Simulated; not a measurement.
# Run report: InAs, geometry relaxation (part 3 of 3)

The same run, continued: InAs (slab, 12 atoms in the cell); DFT PBE, scalar-relativistic, plane waves, PAW, no spin polarisation; cutoff 420 eV, 8×6×1 k-mesh, Gaussian smearing of 0.1 eV. The structure derives from an entry of the Crystallography Open Database. It belongs to a series of runs on one base structure; here: (1 1 0) slab, atoms relaxed.

Geometry of the input (Å; fractional positions):
```
4.3747  0.0000  0.0000
0.0000  6.1868  0.0000
0.0000  0.0000  25.9367
In 0.5000  0.5000  0.2892
As 0.0000  0.2500  0.2892
In 0.0000  0.0000  0.3735
As 0.5000  0.7500  0.3735
In 0.5000  0.5000  0.4578
As 0.0000  0.2500  0.4578
In 0.0000  0.0000  0.5422
As 0.5000  0.7500  0.5422
In 0.5000  0.5000  0.6265
As 0.0000  0.2500  0.6265
In 0.0000  0.0000  0.7108
As 0.5000  0.7500  0.7108
```

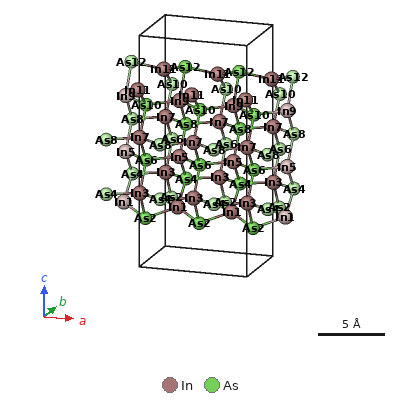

Fig. 1: The geometry at step 4 of the log (ball-and-stick view of the 2 × 1 repeat of the cell, with the vacuum cut short, seen slightly off an axis; neighbours outside the cell are drawn fainter; atoms are numbered from 1 in the order of the input).

## Output, continued
```
--- Band table (eV; the first three rows and the last of 20) ---
  k-point 0: bands = ["-33.7898", "-33.7896", "-33.7837", "-33.7836", "-33.7828", "-33.7826", "-33.7700", "-33.7699", "-33.7654", "-33.7652", "-33.7392", "-33.7390", "-33.7360", "-33.7360", "-33.7317", "-33.7316", "-33.7284", "-33.7284", "-33.7278", "-33.7278", "-33.5727", "-33.5724", "-33.5647", "-33.5645", "-33.5452", "-33.5450", "-33.5258", "-33.5256", "-33.5221", "-33.5219", "-13.3399", "-13.3395", "-13.2573", "-13.2511", "-13.2134", "-13.2080", "-13.1953", "-13.1951", "-13.1871", "-13.1460", "-13.1430", "-13.1428", "-13.1147", "-13.0922", "-13.0876", "-13.0812", "-13.0650", "-13.0587", "-13.0442", "-13.0395", "-13.0355", "-13.0322", "-13.0191", "-13.0063", "-13.0028", "-13.0001", "-12.9848", "-12.9819", "-12.9794", "-12.9773", "-10.1313", "-9.7571", "-9.1820", "-8.7725", "-8.5627", "-8.5250", "-4.3118", "-4.0393", "-3.3683", "-2.9205", "-2.2110", "-1.4950", "-1.4458", "-1.0607", "-0.8238", "-0.5972", "-0.5197", "-0.1615", "0.0043", "0.5539", "0.7550", "0.7622", "0.9285", "1.1232", "1.6183", "2.4301", "2.8422", "2.9243", "3.2308", "3.2619", "3.5684", "4.1774", "4.8707", "4.9821", "5.0388", "5.1913", "5.3780", "5.6855", "5.6911", "5.7012", "5.8236"]
  k-point 1: bands = ["-33.7898", "-33.7897", "-33.7837", "-33.7836", "-33.7828", "-33.7826", "-33.7700", "-33.7699", "-33.7654", "-33.7652", "-33.7392", "-33.7391", "-33.7360", "-33.7360", "-33.7317", "-33.7316", "-33.7284", "-33.7284", "-33.7278", "-33.7278", "-33.5727", "-33.5724", "-33.5647", "-33.5645", "-33.5452", "-33.5450", "-33.5258", "-33.5256", "-33.5221", "-33.5219", "-13.3431", "-13.3427", "-13.2544", "-13.2499", "-13.2092", "-13.2036", "-13.1949", "-13.1946", "-13.1850", "-13.1475", "-13.1423", "-13.1421", "-13.1145", "-13.0994", "-13.0854", "-13.0825", "-13.0662", "-13.0606", "-13.0470", "-13.0411", "-13.0394", "-13.0346", "-13.0170", "-13.0046", "-13.0025", "-12.9990", "-12.9844", "-12.9815", "-12.9788", "-12.9773", "-10.0506", "-9.6906", "-9.1511", "-8.7933", "-8.6755", "-8.6542", "-4.1195", "-4.0773", "-3.5479", "-2.9423", "-2.3037", "-1.5060", "-1.1546", "-1.1434", "-0.7305", "-0.4407", "-0.3926", "-0.1109", "0.0451", "0.5239", "0.6139", "0.8048", "0.8074", "0.9234", "2.0684", "2.3442", "2.7517", "2.7821", "3.1379", "3.1532", "3.6466", "4.1288", "4.7107", "4.8047", "5.3844", "5.4310", "5.4981", "5.6565", "5.6840", "5.7337", "6.0125"]
  k-point 2: bands = ["-33.7898", "-33.7896", "-33.7837", "-33.7836", "-33.7828", "-33.7826", "-33.7700", "-33.7699", "-33.7654", "-33.7652", "-33.7392", "-33.7391", "-33.7360", "-33.7360", "-33.7317", "-33.7316", "-33.7284", "-33.7284", "-33.7278", "-33.7278", "-33.5727", "-33.5724", "-33.5647", "-33.5645", "-33.5452", "-33.5450", "-33.5258", "-33.5256", "-33.5221", "-33.5219", "-13.3488", "-13.3485", "-13.2501", "-13.2484", "-13.1955", "-13.1939", "-13.1937", "-13.1926", "-13.1809", "-13.1551", "-13.1408", "-13.1406", "-13.1168", "-13.1133", "-13.0816", "-13.0787", "-13.0698", "-13.0643", "-13.0529", "-13.0486", "-13.0438", "-13.0402", "-13.0121", "-13.0033", "-13.0010", "-12.9973", "-12.9833", "-12.9811", "-12.9777", "-12.9773", "-9.8185", "-9.5034", "-9.0836", "-9.0496", "-8.8770", "-8.8381", "-4.1026", "-3.8586", "-3.6475", "-3.0677", "-2.4613", "-1.8964", "-0.7981", "-0.5928", "-0.4595", "-0.2159", "-0.1148", "0.1288", "0.1535", "0.4299", "0.4710", "0.5017", "0.5504", "0.5777", "2.1959", "2.3691", "2.6815", "2.7479", "3.0164", "3.1834", "3.8265", "4.0741", "4.5403", "4.6188", "5.4421", "5.4875", "5.7253", "5.7725", "5.9252", "5.9761", "6.0759"]
  k-point 19: bands = ["-33.7898", "-33.7896", "-33.7839", "-33.7837", "-33.7827", "-33.7825", "-33.7698", "-33.7696", "-33.7655", "-33.7653", "-33.7390", "-33.7390", "-33.7361", "-33.7361", "-33.7316", "-33.7316", "-33.7285", "-33.7285", "-33.7276", "-33.7276", "-33.5724", "-33.5721", "-33.5648", "-33.5645", "-33.5454", "-33.5452", "-33.5258", "-33.5256", "-33.5220", "-33.5218", "-13.3175", "-13.3173", "-13.2527", "-13.2525", "-13.2288", "-13.2287", "-13.2005", "-13.2005", "-13.1902", "-13.1900", "-13.1862", "-13.1861", "-13.0841", "-13.0839", "-13.0688", "-13.0688", "-13.0608", "-13.0608", "-13.0454", "-13.0454", "-13.0303", "-13.0302", "-13.0076", "-13.0076", "-12.9949", "-12.9948", "-12.9911", "-12.9910", "-12.9753", "-12.9752", "-8.9183", "-8.9182", "-8.6864", "-8.6863", "-8.3561", "-8.3559", "-4.3706", "-4.3705", "-4.0812", "-4.0810", "-4.0251", "-4.0250", "-1.5053", "-1.5052", "-1.1990", "-1.1989", "-0.8480", "-0.8480", "-0.3578", "-0.3578", "0.0588", "0.0589", "0.3872", "0.3873", "2.2727", "2.2728", "3.5237", "3.5237", "3.8925", "3.8926", "4.5968", "4.5969", "5.2819", "5.2819", "5.6783", "5.6785", "6.0336", "6.0336", "6.1164", "6.1165", "6.5553"]
--- Relaxed structure (6 steps of the walk, 6 accepted, 0 SCFs on fresh bases) ---
  F+E_penalty+E_count = -62725.30054709 eV   max|allowed force component| = 6.618e-3 eV/Å
  atoms:
    - { symbol: In, position: [0.5, 0.4455872757145321, 0.3085439973595436] }
    - { symbol: As, position: [0.0, 0.23695297952294325, 0.278980935573186] }
    - { symbol: In, position: [0.0, 0.01903043830735699, 0.3686995620970867] }
    - { symbol: As, position: [0.5, 0.7687459958601185, 0.3754655859712901] }
    - { symbol: In, position: [0.5, 0.5156884201270823, 0.46045761192208573] }
    - { symbol: As, position: [0.0, 0.2640222995728725, 0.4554500852601431] }
    - { symbol: In, position: [0.0, 0.015684178146626596, 0.5395416246884328] }
    - { symbol: As, position: [0.5, 0.7640217603652687, 0.5445510791159491] }
    - { symbol: In, position: [0.5, 0.5190269626868664, 0.6312975683434603] }
    - { symbol: As, position: [0.0, 0.2687365136218852, 0.6245373092222278] }
    - { symbol: In, position: [0.0, -0.05442999230887376, 0.6914558919955656] }
    - { symbol: As, position: [0.5, 0.7369331683833212, 0.7210187484510288] }
```

## Trajectory as extended XYZ (Å, eV, eV/Å), 6 frames, from step=1 to step=6
```
12
Lattice="4.3747 0.0000 0.0000 0.0000 6.1868 0.0000 0.0000 0.0000 25.9367" Properties=species:S:1:pos:R:3:forces:R:3 step=1 energy=-62724.10368
In    2.1873    3.0934    7.5000    0.0000  -0.8212   0.9991
As    0.0000    1.5467    7.5000    0.0000   0.1597  -1.0206
In    0.0000    0.0000    9.6874    0.0000   0.2440   0.1198
As    2.1873    4.6401    9.6874    0.0000   0.4760  -0.3468
In    2.1873    3.0934   11.8747    0.0000  -0.1406   0.1337
As    0.0000    1.5467   11.8747    0.0000   0.0821   0.1336
In    0.0000    0.0000   14.0620    0.0000  -0.1406  -0.1338
As    2.1873    4.6401   14.0620    0.0000   0.0821  -0.1336
In    2.1873    3.0934   16.2494    0.0000   0.2440  -0.1198
As    0.0000    1.5467   16.2494    0.0000   0.4760   0.3468
In    0.0000    0.0000   18.4367    0.0000  -0.8212  -0.9991
As    2.1873    4.6401   18.4367    0.0000   0.1597   1.0206
12
Lattice="4.3747 0.0000 0.0000 0.0000 6.1868 0.0000 0.0000 0.0000 25.9367" Properties=species:S:1:pos:R:3:forces:R:3 step=2 energy=-62724.82126
In    2.1873    2.9706    7.6513    0.0000  -0.4122   0.6881
As    0.0000    1.5262    7.3547    0.0000  -0.1612  -0.4475
In    0.0000    0.0615    9.6797    0.0000   0.3042  -0.2378
As    2.1873    4.7107    9.6633    0.0000   0.0950   0.0316
In    2.1873    3.0904   11.8756    0.0000   0.1204  -0.1293
As    0.0000    1.5609   11.8956    0.0000   0.0544   0.0052
In    0.0000   -0.0030   14.0611    0.0000   0.1204   0.1302
As    2.1873    4.6542   14.0411    0.0000   0.0545  -0.0062
In    2.1873    3.1549   16.2571    0.0000   0.3040   0.2385
As    0.0000    1.6173   16.2735    0.0000   0.0951  -0.0325
In    0.0000   -0.1228   18.2855    0.0000  -0.4126  -0.6879
As    2.1873    4.6195   18.5821    0.0000  -0.1612   0.4473
12
Lattice="4.3747 0.0000 0.0000 0.0000 6.1868 0.0000 0.0000 0.0000 25.9367" Properties=species:S:1:pos:R:3:forces:R:3 step=3 energy=-62725.18499
In    2.1873    2.8605    7.8121    0.0000  -0.1956   0.3350
As    0.0000    1.4787    7.2622    0.0000  -0.0675  -0.1118
In    0.0000    0.1197    9.6311    0.0000   0.1269  -0.1985
As    2.1873    4.7508    9.6763    0.0000  -0.0128   0.0477
In    2.1873    3.1255   11.8634    0.0000   0.1257  -0.0201
As    0.0000    1.5850   11.8834    0.0000   0.0233  -0.0278
In    0.0000    0.0321   14.0734    0.0000   0.1257   0.0185
As    2.1873    4.6784   14.0533    0.0000   0.0232   0.0295
In    2.1873    3.2131   16.3057    0.0000   0.1271   0.1973
As    0.0000    1.6574   16.2603    0.0000  -0.0129  -0.0463
In    0.0000   -0.2330   18.1246    0.0000  -0.1948  -0.3355
As    2.1873    4.5721   18.6746    0.0000  -0.0676   0.1122
12
Lattice="4.3747 0.0000 0.0000 0.0000 6.1868 0.0000 0.0000 0.0000 25.9367" Properties=species:S:1:pos:R:3:forces:R:3 step=4 energy=-62725.29102
In    2.1873    2.7583    7.9773    0.0000  -0.0122  -0.0124
As    0.0000    1.4470    7.2318    0.0000   0.0521   0.0350
In    0.0000    0.1451    9.5873    0.0000  -0.0721  -0.0325
As    2.1873    4.7658    9.7083    0.0000  -0.0035   0.0079
In    2.1873    3.1793   11.8878    0.0000   0.0561   0.0929
As    0.0000    1.6246   11.8472    0.0000  -0.0195  -0.0047
In    0.0000    0.0859   14.0488    0.0000   0.0559  -0.0902
As    2.1873    4.7179   14.0896    0.0000  -0.0194   0.0021
In    2.1873    3.2385   16.3494    0.0000  -0.0724   0.0344
As    0.0000    1.6725   16.2286    0.0000  -0.0033  -0.0102
In    0.0000   -0.3350   17.9595    0.0000  -0.0134   0.0130
As    2.1873    4.5405   18.7050    0.0000   0.0521  -0.0358
12
Lattice="4.3747 0.0000 0.0000 0.0000 6.1868 0.0000 0.0000 0.0000 25.9367" Properties=species:S:1:pos:R:3:forces:R:3 step=5 energy=-62725.30010
In    2.1873    2.7623    7.9937    0.0000  -0.0009   0.0207
As    0.0000    1.4699    7.2277    0.0000   0.0046  -0.0090
In    0.0000    0.1173    9.5498    0.0000  -0.0040   0.0289
As    2.1873    4.7542    9.7409    0.0000   0.0051  -0.0194
In    2.1873    3.1869   11.9460    0.0000  -0.0048  -0.0046
As    0.0000    1.6294   11.8091    0.0000  -0.0004  -0.0081
In    0.0000    0.0935   13.9908    0.0000  -0.0048   0.0027
As    2.1873    4.7227   14.1276    0.0000  -0.0004   0.0103
In    2.1873    3.2106   16.3872    0.0000  -0.0034  -0.0308
As    0.0000    1.6610   16.1956    0.0000   0.0049   0.0211
In    0.0000   -0.3309   17.9430    0.0000  -0.0003  -0.0212
As    2.1873    4.5635   18.7091    0.0000   0.0044   0.0095
12
Lattice="4.3747 0.0000 0.0000 0.0000 6.1868 0.0000 0.0000 0.0000 25.9367" Properties=species:S:1:pos:R:3:forces:R:3 step=6 energy=-62725.30055
In    2.1873    2.7567    8.0026    0.0000  -0.0010  -0.0016
As    0.0000    1.4660    7.2359    0.0000   0.0035   0.0029
In    0.0000    0.1177    9.5629    0.0000   0.0003  -0.0062
As    2.1873    4.7560    9.7384    0.0000  -0.0029   0.0031
In    2.1873    3.1904   11.9428    0.0000   0.0033  -0.0032
As    0.0000    1.6334   11.8129    0.0000  -0.0030   0.0050
In    0.0000    0.0970   13.9940    0.0000   0.0035   0.0037
As    2.1873    4.7268   14.1239    0.0000  -0.0031  -0.0055
In    2.1873    3.2111   16.3738    0.0000   0.0000   0.0066
As    0.0000    1.6626   16.1985    0.0000  -0.0029  -0.0036
In    0.0000   -0.3367   17.9341    0.0000  -0.0011   0.0018
As    2.1873    4.5592   18.7009    0.0000   0.0036  -0.0031
```

## Summary

- outcome: converged
- electrons treated: 168
- free energy: −62725.3005 eV
- vacuum level above the Fermi level, top face: 4.61 eV
- vacuum level above the Fermi level, bottom face: 4.61 eV
- Fermi energy: 1.371 eV
- gap on the k-point mesh: 0.50 eV
- final volume: 701.98 Å³
- vacuum level above the Fermi level (upper face): 4.61 eV
- largest force (length of the vector) at the end: 0.007 eV/Å
- hardware: 1 thread of Intel Xeon @ 2.50GHz (Skylake/Cascade Lake), 192 GiB of memory available, shared host
- wall time: 23 min
- peak memory: 1.5 GiB

## Notes

Warnings of the run: the exchange-correlation potential is rough where the density is thin.
